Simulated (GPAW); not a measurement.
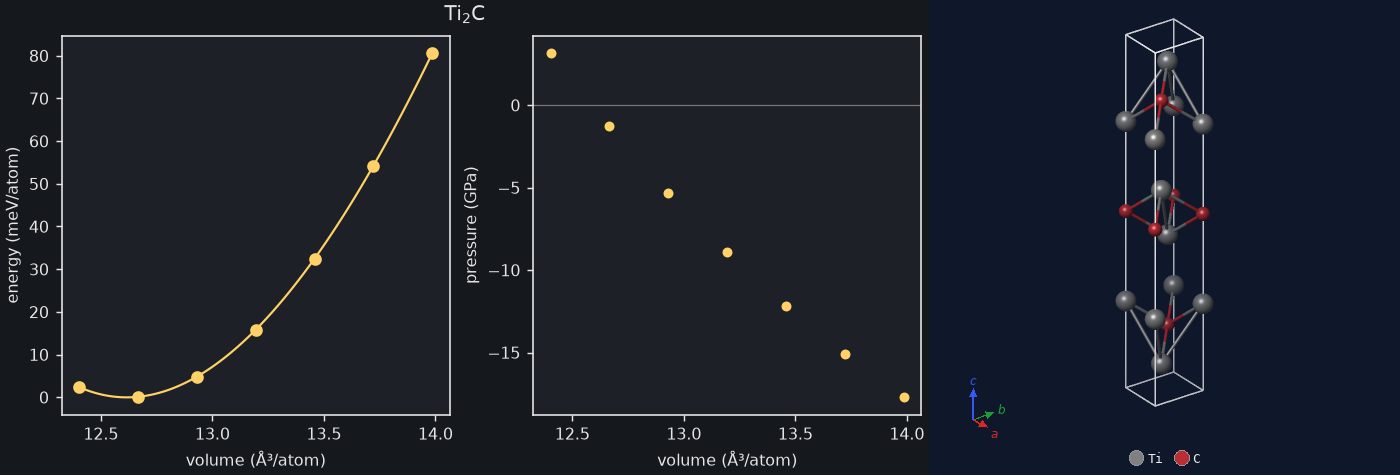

The picture above shows the energy and pressure against volume for Ti₂C, space group R-3m (No. 166). The conventional cell is drawn beside the plot.

The given structure:
```cif
data_structure
_symmetry_space_group_name_H-M 'P 1'
_symmetry_Int_Tables_number 1
_cell_length_a 5.1320
_cell_length_b 5.1320
_cell_length_c 5.1320
_cell_angle_alpha 34.941
_cell_angle_beta 34.941
_cell_angle_gamma 34.941
_cell_volume 39.58
loop_
_atom_site_label
_atom_site_type_symbol
_atom_site_fract_x
_atom_site_fract_y
_atom_site_fract_z
_atom_site_occupancy
Ti1 Ti 0.75450 0.75450 0.75450 1
Ti2 Ti 0.24550 0.24550 0.24550 1
C1 C 0.50000 0.50000 0.50000 1
```

Method: PAW DFT in plane waves, on a grid or in atomic orbitals, no spin polarisation; energies at scaled volumes of the given cell, shape and fractions fixed, counted from the fit's minimum, third-order Birch-Murnaghan fit (GPAW 26.7.0). Level: LDA.

- k mesh: 7×7×7
- occupations: Fermi–Dirac
- smearing width: 0.05 eV
- potentials: GPAW PAW data sets (gpaw data 1.2.1)
- wave cutoff: 800 eV
- program settings: basis pw

What equilibrium volume and bulk modulus follow from the curve?

Answer. A third-order Birch–Murnaghan fit gives V0 = 12.62 Å³/atom, B0 = 207 GPa and B′ = 4.0.

How does the pressure vary with volume?

Answer. It falls from 3.16 GPa at volume 12.40 Å³/atom to −17.72 GPa at 13.99 Å³/atom, and changes sign near 12.59 Å³/atom.

Caveats: the atomic fractions, and in a volume scan the shape, are frozen while scaling, which makes layered, chain and framework solids too stiff.

The LDA equation of state behind this (3 atoms in its input) took 11 min (wall time) on one thread of Arm Neoverse V2. The host was shared with other jobs.
